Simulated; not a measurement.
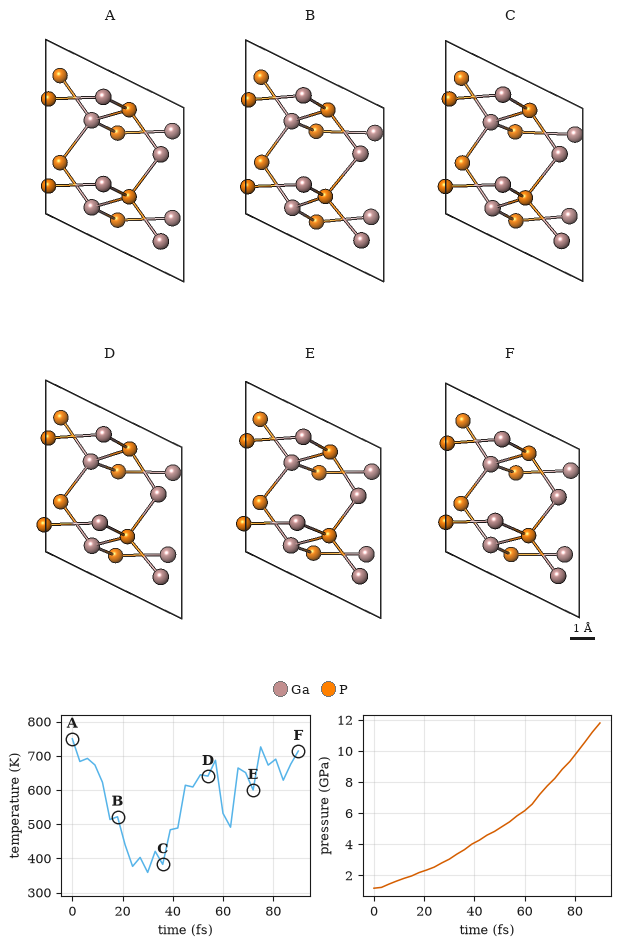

A Born-Oppenheimer molecular dynamics run of a 16-atom cell of GaP (set up in P6_3mc), 90 fs long. Frames (A at 0 fs, B at 18 fs, C at 36 fs, D at 54 fs, E at 72 fs, F at 90 fs) and the history of the run. The picture is a ball-and-stick view of the simulation cell, seen along the a axis. Bonds to atoms that aren't drawn are left out.

Theory: DFT PBE, scalar-relativistic, plane waves, PAW. Settings: plane-wave cutoff 420 eV; k-point mesh 2 × 2 × 2; Fermi-Dirac smearing 0.0689 eV; volume 1.02 times that of the reference cell; Langevin thermostat and barostat (NPT); set temperature 800 K; time step 3 fs; friction 0.02 per fs; target pressure 10 GPa.

What do the frames and curves show?

Over the second half the temperature averages 640 K (spread ±60 K). The potential energy still changes at the end, so equilibrium isn't shown. The potential energy in the second half lies on average 103 meV per atom above the first frame. The mean pressure there is 7.7 GPa. The volume ends −9.6 % from the start. In the second half of the run the atoms are, in the root-mean-square, this far from where they began (common drift taken out): P 0.16 Å, Ga 0.15 Å. The run lasts only 90 fs, too short to tell vibration from diffusion.

The run took roughly 7 core-minutes on a shared host.
